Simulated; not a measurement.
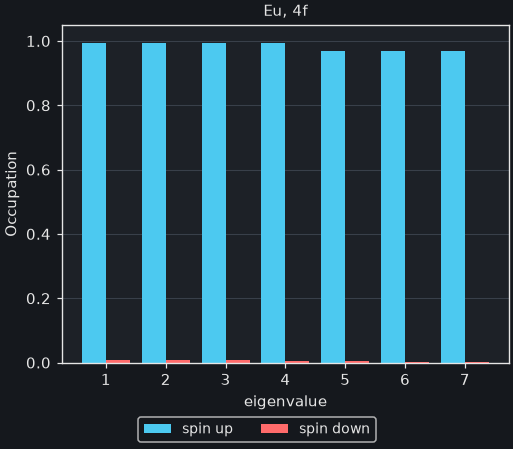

Eigenvalues of the local occupation matrix of the f shell (Löwdin-orthogonalised atomic projectors).

Calculation on EuCd$_{2}$As$_{2}$, space group P-3m1 (No. 164), 5 atoms in the cell, EuCd2As2 type; a = 4.50 Å, b = 4.50 Å, c = 7.27 Å, α = 90.00°, β = 90.00°, γ = 120.00°.

DFT PBE, scalar-relativistic, plane waves, PAW, spin-polarised, 8×8×4 k mesh, 420 eV cutoff.

Question: What configuration do these occupations show?

Answer: Counting eigenvalues over 0.6 as filled, Eu has 7 filled f states (f⁷), 7 up and 0 down; the eigenvalues sum to 6.9.

Spin-orbit coupling is left out, which matters for Eu. Open shells can settle in several states, and this one need not be the lowest.

The run behind this (5 atoms in its input, 2 SCF iterations) took 55 s of wall time on 4 threads of Arm Neoverse V2, with a peak memory of 1.4 GiB. The host was shared, and the program was a development build.
